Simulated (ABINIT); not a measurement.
# Geometry relaxation of TiSi (part 3 of 4)

The same run, continued: TiSi (Cmmm, 2 atoms in the cell); Kohn-Sham DFT of a periodic cell, PBE with D3, JTH PAW PBE v2.0, no spin polarisation (ABINIT 10.8.3); cutoff 408.17 eV, 10×10×7 k-mesh, fermi-dirac of 0.05 eV. The structure derives from a Materials Project entry.

Geometry of the input (Å; fractional positions):
```
1.8162  -2.1176  0.0000
1.8162  2.1176  0.0000
0.0000  0.0000  3.8039
Ti 0.5000  0.5000  0.0000
Si 0.0000  0.0000  0.5000
```

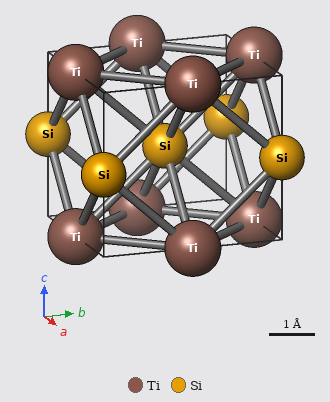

Fig. 1: The starting structure (ball-and-stick view of the cell 2 times as large as that of the calculation, set on its symmetry axes, seen slightly off an axis). An atom can appear more than once, as a periodic image.

## The program's output, continued
```
 Cartesian coordinates (xcart) [bohr]
  3.37399773096751E+00 -2.22044604925031E-16  0.00000000000000E+00
  0.00000000000000E+00  0.00000000000000E+00  3.59879643878520E+00
 Reduced coordinates (xred)
  5.00000000000000E-01  5.00000000000000E-01  0.00000000000000E+00
  0.00000000000000E+00  0.00000000000000E+00  5.00000000000000E-01
 Cartesian forces (fcart) [Ha/bohr]; max,rms= 0.00000E+00 0.00000E+00 (free atoms)
 -0.00000000000000E+00 -0.00000000000000E+00 -0.00000000000000E+00
 -0.00000000000000E+00 -0.00000000000000E+00 -0.00000000000000E+00
 Gradient of E wrt nuclear positions in reduced coordinates (gred)
 -0.00000000000000E+00  0.00000000000000E+00  0.00000000000000E+00
 -0.00000000000000E+00  0.00000000000000E+00  0.00000000000000E+00
 Scale of Primitive Cell (acell) [bohr]
  5.16116283436328E+00  5.16116283436328E+00  7.19759287757041E+00
 Real space primitive translations (rprimd) [bohr]
  3.37399773096751E+00 -3.90560380917457E+00  0.00000000000000E+00
  3.37399773096751E+00  3.90560380917457E+00  0.00000000000000E+00
  0.00000000000000E+00  0.00000000000000E+00  7.19759287757041E+00
 Unitary Cell Volume (ucvol) [Bohr^3]=  1.89692537115186E+02
 Angles (23,13,12)= [degrees]
  9.00000000000000E+01  9.00000000000000E+01  9.83534276887149E+01
 Lengths [Bohr]
  5.16116283436328E+00  5.16116283436328E+00  7.19759287757041E+00
 Stress tensor in cartesian coordinates (strten) [Ha/bohr^3]
 -5.40812910481900E-06  0.00000000000000E+00  0.00000000000000E+00
  0.00000000000000E+00  4.65697906376801E-06  0.00000000000000E+00
  0.00000000000000E+00  0.00000000000000E+00  1.86205363163564E-06
 Total energy (etotal) [Ha]= -6.27042353009712E+01

 Difference of energy with previous step (new-old):
           Absolute (Ha)=-5.60342E-07
           Relative     =-8.93627E-09

--- Iteration: ( 7/60) Internal Cycle: (1/1)
--------------------------------------------------------------------------------

---SELF-CONSISTENT-FIELD CONVERGENCE--------------------------------------------

--- !BeginCycle
iteration_state: {dtset: 1, itime: 7, icycle: 1, }
solver: {iscf: 17, nstep: 100, nline: 4, wfoptalg: 10, }
tolerances: {tolvrs: 1.00E-09, }
...

     iter   Etot(hartree)      deltaE(h)  residm     nres2
 ETOT  1  -62.704236233179    -6.270E+01 6.171E-02 1.155E-04
 ETOT  2  -62.704236002659     2.305E-07 2.360E-04 8.068E-06
 ETOT  3  -62.704236003453    -7.940E-10 7.138E-05 3.918E-06
 ETOT  4  -62.704235989418     1.403E-08 1.680E-05 4.737E-08
 ETOT  5  -62.704235989848    -4.296E-10 7.680E-05 1.839E-09
 ETOT  6  -62.704235989860    -1.192E-11 2.309E-05 2.446E-10

 At SCF step    6       nres2   =  2.45E-10 < tolvrs=  1.00E-09 =>converged.

 Cartesian components of stress tensor (hartree/bohr^3)
  sigma(1 1)= -4.21134531E-06  sigma(3 2)=  0.00000000E+00
  sigma(2 2)=  4.39398432E-06  sigma(3 1)=  0.00000000E+00
  sigma(3 3)=  1.19020811E-06  sigma(2 1)=  0.00000000E+00

--- !ResultsGS
iteration_state: {dtset: 1, itime: 7, icycle: 1, }
comment   : Summary of ground state results
lattice_vectors:
- [  3.3749217,  -3.9051198,   0.0000000, ]
- [  3.3749217,   3.9051198,   0.0000000, ]
- [  0.0000000,   0.0000000,   7.1965971, ]
lattice_lengths: [   5.16140,    5.16140,    7.19660, ]
lattice_angles: [ 90.000,  90.000,  98.331, ] # degrees, (23, 13, 12)
lattice_volume:   1.8969472E+02
convergence: {deltae: -1.192E-11, res2:  2.446E-10, residm:  2.309E-05, diffor: null, }
etotal    :  -6.27042360E+01
entropy   :   0.00000000E+00
fermie    :   3.61172335E-01
cartesian_stress_tensor: # hartree/bohr^3
- [ -4.21134531E-06,   0.00000000E+00,   0.00000000E+00, ]
- [  0.00000000E+00,   4.39398432E-06,   0.00000000E+00, ]
- [  0.00000000E+00,   0.00000000E+00,   1.19020811E-06, ]
pressure_GPa:  -1.3464E-02
xred      :
- [  5.0000E-01,   5.0000E-01,   0.0000E+00, Ti]
- [  0.0000E+00,   0.0000E+00,   5.0000E-01, Si]
cartesian_forces: # hartree/bohr
- [ -0.00000000E+00,  -0.00000000E+00,  -0.00000000E+00, ]
- [ -0.00000000E+00,  -0.00000000E+00,  -0.00000000E+00, ]
force_length_stats: {min:   0.00000000E+00, max:   0.00000000E+00, mean:   0.00000000E+00, }
...

 Integrated electronic density in atomic spheres:
 ------------------------------------------------
 Atom  Sphere_radius  Integrated_density
    1        2.30803         10.34852104
    2        1.90945          1.53544309

---OUTPUT-----------------------------------------------------------------------

 Cartesian coordinates (xcart) [bohr]
  3.37492170961499E+00  0.00000000000000E+00  0.00000000000000E+00
  0.00000000000000E+00  0.00000000000000E+00  3.59829856426875E+00
 Reduced coordinates (xred)
  5.00000000000000E-01  5.00000000000000E-01  0.00000000000000E+00
  0.00000000000000E+00  0.00000000000000E+00  5.00000000000000E-01
 Cartesian forces (fcart) [Ha/bohr]; max,rms= 0.00000E+00 0.00000E+00 (free atoms)
 -0.00000000000000E+00 -0.00000000000000E+00 -0.00000000000000E+00
 -0.00000000000000E+00 -0.00000000000000E+00 -0.00000000000000E+00
 Gradient of E wrt nuclear positions in reduced coordinates (gred)
 -0.00000000000000E+00  0.00000000000000E+00  0.00000000000000E+00
 -0.00000000000000E+00  0.00000000000000E+00  0.00000000000000E+00
 Scale of Primitive Cell (acell) [bohr]
  5.16140067325929E+00  5.16140067325929E+00  7.19659712853749E+00
 Real space primitive translations (rprimd) [bohr]
  3.37492170961499E+00 -3.90511976306629E+00  0.00000000000000E+00
  3.37492170961499E+00  3.90511976306629E+00  0.00000000000000E+00
  0.00000000000000E+00  0.00000000000000E+00  7.19659712853749E+00
 Unitary Cell Volume (ucvol) [Bohr^3]=  1.89694721816769E+02
 Angles (23,13,12)= [degrees]
  9.00000000000000E+01  9.00000000000000E+01  9.83308788942990E+01
 Lengths [Bohr]
  5.16140067325929E+00  5.16140067325929E+00  7.19659712853749E+00
 Stress tensor in cartesian coordinates (strten) [Ha/bohr^3]
 -4.21134531113261E-06  0.00000000000000E+00  0.00000000000000E+00
  0.00000000000000E+00  4.39398431614606E-06  0.00000000000000E+00
  0.00000000000000E+00  0.00000000000000E+00  1.19020810803588E-06
 Total energy (etotal) [Ha]= -6.27042359898596E+01

 Difference of energy with previous step (new-old):
           Absolute (Ha)=-6.88888E-07
           Relative     =-1.09863E-08

--- Iteration: ( 8/60) Internal Cycle: (1/1)
--------------------------------------------------------------------------------

---SELF-CONSISTENT-FIELD CONVERGENCE--------------------------------------------

--- !BeginCycle
iteration_state: {dtset: 1, itime: 8, icycle: 1, }
solver: {iscf: 17, nstep: 100, nline: 4, wfoptalg: 10, }
tolerances: {tolvrs: 1.00E-09, }
...

     iter   Etot(hartree)      deltaE(h)  residm     nres2
 ETOT  1  -62.704245296791    -6.270E+01 6.226E-02 3.400E-03
 ETOT  2  -62.704239415935     5.881E-06 9.907E-05 6.941E-04
 ETOT  3  -62.704238461790     9.541E-07 3.904E-05 4.201E-04
 ETOT  4  -62.704237019707     1.442E-06 1.679E-05 1.104E-06
 ETOT  5  -62.704237058167    -3.846E-08 1.099E-04 1.095E-07
 ETOT  6  -62.704237057820     3.464E-10 2.350E-05 1.749E-08
 ETOT  7  -62.704237057808     1.241E-11 9.758E-05 5.671E-10

 At SCF step    7       nres2   =  5.67E-10 < tolvrs=  1.00E-09 =>converged.

 Cartesian components of stress tensor (hartree/bohr^3)
  sigma(1 1)=  3.16536597E-07  sigma(3 2)=  0.00000000E+00
  sigma(2 2)=  1.20545034E-06  sigma(3 1)=  0.00000000E+00
  sigma(3 3)= -1.40673308E-07  sigma(2 1)=  0.00000000E+00

--- !ResultsGS
iteration_state: {dtset: 1, itime: 8, icycle: 1, }
comment   : Summary of ground state results
lattice_vectors:
- [  3.3788537,  -3.9005977,   0.0000000, ]
- [  3.3788537,   3.9005977,   0.0000000, ]
- [  0.0000000,   0.0000000,   7.1948639, ]
lattice_lengths: [   5.16055,    5.16055,    7.19486, ]
lattice_angles: [ 90.000,  90.000,  98.199, ] # degrees, (23, 13, 12)
lattice_volume:   1.8965012E+02
convergence: {deltae:  1.241E-11, res2:  5.671E-10, residm:  9.758E-05, diffor: null, }
etotal    :  -6.27042371E+01
entropy   :   0.00000000E+00
fermie    :   3.61529112E-01
cartesian_stress_tensor: # hartree/bohr^3
- [  3.16536597E-07,   0.00000000E+00,   0.00000000E+00, ]
- [  0.00000000E+00,   1.20545034E-06,   0.00000000E+00, ]
- [  0.00000000E+00,   0.00000000E+00,  -1.40673308E-07, ]
pressure_GPa:  -1.3547E-02
xred      :
- [  5.0000E-01,   5.0000E-01,   0.0000E+00, Ti]
- [  0.0000E+00,   0.0000E+00,   5.0000E-01, Si]
cartesian_forces: # hartree/bohr
- [ -0.00000000E+00,  -0.00000000E+00,  -0.00000000E+00, ]
- [ -0.00000000E+00,  -0.00000000E+00,  -0.00000000E+00, ]
force_length_stats: {min:   0.00000000E+00, max:   0.00000000E+00, mean:   0.00000000E+00, }
...

 Integrated electronic density in atomic spheres:
 ------------------------------------------------
 Atom  Sphere_radius  Integrated_density
    1        2.30803         10.34851617
    2        1.90945          1.53585552

---OUTPUT-----------------------------------------------------------------------

 Cartesian coordinates (xcart) [bohr]
  3.37885366008443E+00 -2.22044604925031E-16  0.00000000000000E+00
  0.00000000000000E+00  0.00000000000000E+00  3.59743196647682E+00
 Reduced coordinates (xred)
  5.00000000000000E-01  5.00000000000000E-01  0.00000000000000E+00
  0.00000000000000E+00  0.00000000000000E+00  5.00000000000000E-01
 Cartesian forces (fcart) [Ha/bohr]; max,rms= 0.00000E+00 0.00000E+00 (free atoms)
 -0.00000000000000E+00 -0.00000000000000E+00 -0.00000000000000E+00
 -0.00000000000000E+00 -0.00000000000000E+00 -0.00000000000000E+00
 Gradient of E wrt nuclear positions in reduced coordinates (gred)
 -0.00000000000000E+00  0.00000000000000E+00  0.00000000000000E+00
 -0.00000000000000E+00  0.00000000000000E+00  0.00000000000000E+00
 Scale of Primitive Cell (acell) [bohr]
  5.16055370270891E+00  5.16055370270891E+00  7.19486393295363E+00
 Real space primitive translations (rprimd) [bohr]
  3.37885366008443E+00 -3.90059770577237E+00  0.00000000000000E+00
  3.37885366008443E+00  3.90059770577237E+00  0.00000000000000E+00
  0.00000000000000E+00  0.00000000000000E+00  7.19486393295363E+00
 Unitary Cell Volume (ucvol) [Bohr^3]=  1.89650121126278E+02
 Angles (23,13,12)= [degrees]
  9.00000000000000E+01  9.00000000000000E+01  9.81991618632719E+01
 Lengths [Bohr]
  5.16055370270891E+00  5.16055370270891E+00  7.19486393295363E+00
 Stress tensor in cartesian coordinates (strten) [Ha/bohr^3]
  3.16536597346623E-07  0.00000000000000E+00  0.00000000000000E+00
  0.00000000000000E+00  1.20545034312282E-06  0.00000000000000E+00
  0.00000000000000E+00  0.00000000000000E+00 -1.40673308363093E-07
 Total energy (etotal) [Ha]= -6.27042370578081E+01

 Difference of energy with previous step (new-old):
           Absolute (Ha)=-1.06795E-06
           Relative     =-1.70315E-08

--- Iteration: ( 9/60) Internal Cycle: (1/1)
--------------------------------------------------------------------------------

---SELF-CONSISTENT-FIELD CONVERGENCE--------------------------------------------

--- !BeginCycle
iteration_state: {dtset: 1, itime: 9, icycle: 1, }
solver: {iscf: 17, nstep: 100, nline: 4, wfoptalg: 10, }
tolerances: {tolvrs: 1.00E-09, }
...

     iter   Etot(hartree)      deltaE(h)  residm     nres2
 ETOT  1  -62.704238129058    -6.270E+01 1.585E-02 2.563E-04
 ETOT  2  -62.704237904809     2.242E-07 3.472E-04 2.055E-04
 ETOT  3  -62.704237065956     8.389E-07 7.721E-05 2.697E-06
 ETOT  4  -62.704237092541    -2.659E-08 7.041E-05 7.045E-08
 ETOT  5  -62.704237092818    -2.765E-10 3.178E-05 1.095E-08
 ETOT  6  -62.704237092812     5.372E-12 5.810E-05 3.369E-10

 At SCF step    6       nres2   =  3.37E-10 < tolvrs=  1.00E-09 =>converged.

 Cartesian components of stress tensor (hartree/bohr^3)
  sigma(1 1)=  8.50498582E-08  sigma(3 2)=  0.00000000E+00
  sigma(2 2)=  1.65961284E-07  sigma(3 1)=  0.00000000E+00
  sigma(3 3)= -1.62607526E-07  sigma(2 1)=  0.00000000E+00

--- !ResultsGS
iteration_state: {dtset: 1, itime: 9, icycle: 1, }
comment   : Summary of ground state results
lattice_vectors:
- [  3.3790271,  -3.8995585,   0.0000000, ]
- [  3.3790271,   3.8995585,   0.0000000, ]
- [  0.0000000,   0.0000000,   7.1953582, ]
lattice_lengths: [   5.15988,    5.15988,    7.19536, ]
lattice_angles: [ 90.000,  90.000,  98.181, ] # degrees, (23, 13, 12)
lattice_volume:   1.8962235E+02
convergence: {deltae:  5.372E-12, res2:  3.369E-10, residm:  5.810E-05, diffor: null, }
etotal    :  -6.27042371E+01
entropy   :   0.00000000E+00
fermie    :   3.61637776E-01
cartesian_stress_tensor: # hartree/bohr^3
- [  8.50498582E-08,   0.00000000E+00,   0.00000000E+00, ]
- [  0.00000000E+00,   1.65961284E-07,   0.00000000E+00, ]
- [  0.00000000E+00,   0.00000000E+00,  -1.62607526E-07, ]
pressure_GPa:  -8.6697E-04
xred      :
- [  5.0000E-01,   5.0000E-01,   0.0000E+00, Ti]
- [  0.0000E+00,   0.0000E+00,   5.0000E-01, Si]
cartesian_forces: # hartree/bohr
- [ -0.00000000E+00,  -0.00000000E+00,  -0.00000000E+00, ]
- [ -0.00000000E+00,  -0.00000000E+00,  -0.00000000E+00, ]
force_length_stats: {min:   0.00000000E+00, max:   0.00000000E+00, mean:   0.00000000E+00, }
...

 Integrated electronic density in atomic spheres:
 ------------------------------------------------
 Atom  Sphere_radius  Integrated_density
    1        2.30803         10.34849074
    2        1.90945          1.53790636

---OUTPUT-----------------------------------------------------------------------

 Cartesian coordinates (xcart) [bohr]
  3.37902710969716E+00  2.22044604925031E-16  0.00000000000000E+00
  0.00000000000000E+00  0.00000000000000E+00  3.59767911468464E+00
 Reduced coordinates (xred)
  5.00000000000000E-01  5.00000000000000E-01  0.00000000000000E+00
  0.00000000000000E+00  0.00000000000000E+00  5.00000000000000E-01
 Cartesian forces (fcart) [Ha/bohr]; max,rms= 0.00000E+00 0.00000E+00 (free atoms)
 -0.00000000000000E+00 -0.00000000000000E+00 -0.00000000000000E+00
 -0.00000000000000E+00 -0.00000000000000E+00 -0.00000000000000E+00
 Gradient of E wrt nuclear positions in reduced coordinates (gred)
 -0.00000000000000E+00  0.00000000000000E+00  0.00000000000000E+00
 -0.00000000000000E+00  0.00000000000000E+00  0.00000000000000E+00
 Scale of Primitive Cell (acell) [bohr]
  5.15988185668832E+00  5.15988185668832E+00  7.19535822936927E+00
 Real space primitive translations (rprimd) [bohr]
  3.37902710969716E+00 -3.89955850923062E+00  0.00000000000000E+00
  3.37902710969716E+00  3.89955850923062E+00  0.00000000000000E+00
  0.00000000000000E+00  0.00000000000000E+00  7.19535822936927E+00
 Unitary Cell Volume (ucvol) [Bohr^3]=  1.89622353859630E+02
 Angles (23,13,12)= [degrees]
  9.00000000000000E+01  9.00000000000000E+01  9.81811396672683E+01
 Lengths [Bohr]
  5.15988185668832E+00  5.15988185668832E+00  7.19535822936927E+00
 Stress tensor in cartesian coordinates (strten) [Ha/bohr^3]
  8.50498582463666E-08  0.00000000000000E+00  0.00000000000000E+00
  0.00000000000000E+00  1.65961284463376E-07  0.00000000000000E+00
  0.00000000000000E+00  0.00000000000000E+00 -1.62607526327588E-07
 Total energy (etotal) [Ha]= -6.27042370928122E+01

 Difference of energy with previous step (new-old):
           Absolute (Ha)=-3.50041E-08
           Relative     =-5.58241E-10

 At Broyd/MD step   9, gradients are converged :
  max grad (force/stress) = 1.6596E-05 < tolmxf= 1.0000E-04 ha/bohr (free atoms)

================================================================================

 ----iterations are completed or convergence reached----

 Mean square residual over all n,k,spin=   39.112E-09; max=  58.098E-06
 reduced coordinates (array xred) for    2 atoms
       0.500000000000      0.500000000000      0.000000000000
       0.000000000000      0.000000000000      0.500000000000
 rms dE/dt=  0.0000E+00; max dE/dt=  0.0000E+00; dE/dt below (all hartree)
    1       0.000000000000      0.000000000000      0.000000000000
    2       0.000000000000      0.000000000000      0.000000000000

 cartesian coordinates (angstrom) at end:
    1      1.78810414026210     0.00000000000000     0.00000000000000
    2      0.00000000000000     0.00000000000000     1.90380979834122

 cartesian forces (hartree/bohr) at end:
    1     -0.00000000000000    -0.00000000000000    -0.00000000000000
    2     -0.00000000000000    -0.00000000000000    -0.00000000000000
 frms,max,avg= 0.0000000E+00 0.0000000E+00   0.000E+00  0.000E+00  0.000E+00 h/b

 cartesian forces (eV/Angstrom) at end:
    1     -0.00000000000000    -0.00000000000000    -0.00000000000000
    2     -0.00000000000000    -0.00000000000000    -0.00000000000000
 frms,max,avg= 0.0000000E+00 0.0000000E+00   0.000E+00  0.000E+00  0.000E+00 e/A
 length scales=  5.159881856688  5.159881856688  7.195358229369 bohr
              =  2.730491887659  2.730491887659  3.807619596682 angstroms
 Fermi (or HOMO) energy (hartree) =   0.36164   Average Vxc (hartree)=  -0.42903
 Eigenvalues (hartree) for nkpt= 124  k points:
 kpt#   1, nband= 12, wtk=  0.00143, kpt=  0.0000  0.0000  0.0000 (reduced coord)
  -1.71805   -0.85189   -0.83438   -0.82995   -0.08028    0.26752    0.29161    0.31696
   0.42874    0.45294    0.47908    0.56799
      occupation numbers for kpt#   1
   2.00000    2.00000    2.00000    2.00000    2.00000    2.00000    2.00000    2.00000
   0.00000    0.00000    0.00000    0.00000
 prteigrs : prtvol=0 or 1, do not print more k-points.

 Fermi (or HOMO) energy (eV) =   9.84067   Average Vxc (eV)= -11.67447
 Eigenvalues (   eV  ) for nkpt= 124  k points:
 kpt#   1, nband= 12, wtk=  0.00143, kpt=  0.0000  0.0000  0.0000 (reduced coord)
 -46.75057  -23.18123  -22.70451  -22.58420   -2.18456    7.27948    7.93502    8.62504
  11.66649   12.32501   13.03632   15.45573
 prteigrs : prtvol=0 or 1, do not print more k-points.

--- !EnergyTerms
iteration_state     : {dtset: 1, itime: 9, icycle: 1, }
comment             : Components of total free energy in Hartree
kinetic             :  9.46376913012398E+00
hartree             :  1.42398987502163E+01
xc                  : -5.71979553548937E+00
Ewald energy        : -4.55679755406686E+01
psp_core            :  2.55056939961702E+00
local_psp           : -3.92654783900322E+01
PAW spherical_terms :  1.62447937180933E+00
VdWaals_dft_d       : -2.93967215620696E-02
internal            : -6.27039295359856E+01
'-kT*entropy'       : -3.11440601164618E-04
total_energy        : -6.27042409765867E+01
total_energy_eV     : -1.70626932047497E+03
...

--- !EnergyTermsDC
iteration_state     : {dtset: 1, itime: 9, icycle: 1, }
comment             : '"Double-counting" decomposition of free energy'
band_energy         : -6.79832515381555E+00
Ewald energy        : -4.55679755406686E+01
psp_core            :  2.55056939961702E+00
xc_dc               : -1.45171305240655E+01
PAW spherical_terms :  1.65833288828370E+00
VdWaals_dft_d       : -2.93967215620696E-02
internal            : -6.27039256522110E+01
'-kT*entropy'       : -3.11440601164618E-04
total_energy_dc     : -6.27042370928122E+01
total_energy_dc_eV  : -1.70626921479208E+03
...

--- !EnergyTermsWithPAWCore
iteration_state     : {dtset: 1, itime: 9, icycle: 1, }
comment             : 'Components of total free energy, including PAW core contributions'
Total energy        : -1.14391344053449E+03
Total energy DC     : -1.14391343665071E+03
Total energy (eV)   : -3.11274704623529E+04
Total energy DC (eV): -3.11274703566700E+04
...

 Cartesian components of stress tensor (hartree/bohr^3)
  sigma(1 1)=  8.50498582E-08  sigma(3 2)=  0.00000000E+00
  sigma(2 2)=  1.65961284E-07  sigma(3 1)=  0.00000000E+00
  sigma(3 3)= -1.62607526E-07  sigma(2 1)=  0.00000000E+00

-Cartesian components of stress tensor (GPa)         [Pressure= -8.6697E-04 GPa]
- sigma(1 1)=  2.50225322E-03  sigma(3 2)=  0.00000000E+00
- sigma(2 2)=  4.88274957E-03  sigma(3 1)=  0.00000000E+00
- sigma(3 3)= -4.78407859E-03  sigma(2 1)=  0.00000000E+00

== END DATASET(S) ==============================================================
================================================================================

 -outvars: echo values of variables after computation  --------
            acell      5.1598818567E+00  5.1598818567E+00  7.1953582294E+00 Bohr
           etotal     -6.2704237093E+01
            fcart     -0.0000000000E+00 -0.0000000000E+00 -0.0000000000E+00
                      -0.0000000000E+00 -0.0000000000E+00 -0.0000000000E+00
            rprim      6.5486520885E-01 -7.5574569681E-01  0.0000000000E+00
                       6.5486520885E-01  7.5574569681E-01  0.0000000000E+00
                       0.0000000000E+00  0.0000000000E+00  1.0000000000E+00
           strten      8.5049858246E-08  1.6596128446E-07 -1.6260752633E-07
                       0.0000000000E+00  0.0000000000E+00  0.0000000000E+00
           xangst      1.7881041403E+00  1.1750094465E-16  0.0000000000E+00
                       0.0000000000E+00  0.0000000000E+00  1.9038097983E+00
             xred      5.0000000000E-01  5.0000000000E-01  0.0000000000E+00
                       0.0000000000E+00  0.0000000000E+00  5.0000000000E-01
 Calculation completed.
```

The PBE+D3 cell relaxation behind this (2 atoms in its input) took 4.3 min on one thread of Arm Neoverse V1. Launch command: `abinit run.abi > log 2>&1`. The host was shared, so the time is rough.
